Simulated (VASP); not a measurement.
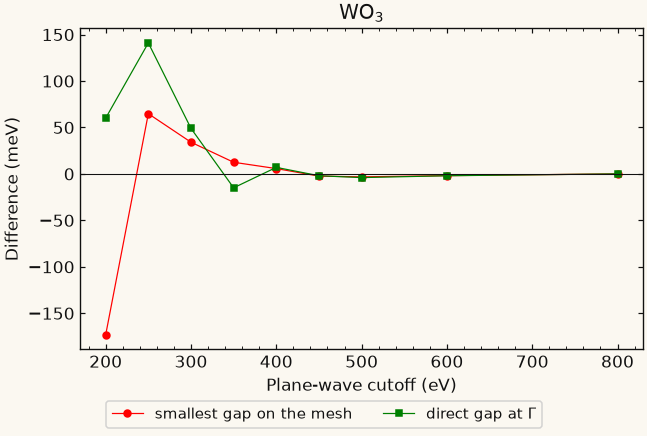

Gaps of WO₃, space group P1, 4 atoms in the cell, atoms moved at random, drawn with an rms of 0.02 Å (a = 3.81 Å, b = 3.81 Å, c = 3.81 Å, α = 90.00°, β = 90.00°, γ = 90.00°) as the plane-wave cutoff is raised, all else fixed. The plot shows differences from the last run. The cell is at 6 GPa in PBE. Method: PBE, VASP PAW PBE potentials, release 64 (W_sv, O), no spin polarisation, no spin-orbit coupling, 5×5×5 k mesh, Gaussian smearing of 0.02 eV (VASP 6.6.1).

### Which plane-wave cutoff is enough for 10 meV?

The smallest gap on the mesh starts −173 meV from the last run and stays within 10 meV of it from 400 eV on. The direct gap at Γ starts +60 meV from the last run and stays within 10 meV of it from 400 eV on. The approach isn't monotonic.

| plane-wave cutoff | smallest gap on the mesh (eV) | direct gap at Γ (eV) |
| --- | --- | --- |
| 200 eV | 0.584 | 1.767 |
| 250 eV | 0.822 | 1.848 |
| 300 eV | 0.791 | 1.756 |
| 350 eV | 0.770 | 1.692 |
| 400 eV | 0.763 | 1.714 |
| 450 eV | 0.755 | 1.705 |
| 500 eV | 0.754 | 1.703 |
| 600 eV | 0.755 | 1.705 |
| 800 eV | 0.757 | 1.707 |

Spin-orbit coupling is left out, which matters for W. LDA, GGA and most meta-GGA functionals understate gaps. The cell comes from a database of computed structures, and whether it is the stable form of this composition wasn't checked.

Timing: 9 timed runs behind this (PBE single point; inputs of 4 atoms) took 18 to 85 s of wall time each (median 54 s), on one MPI rank of Intel Xeon Platinum 8488C (Sapphire Rapids). Launch command: `mpirun -np 1 vasp_std > vasp.out`. The hosts were shared, so the times are rough.
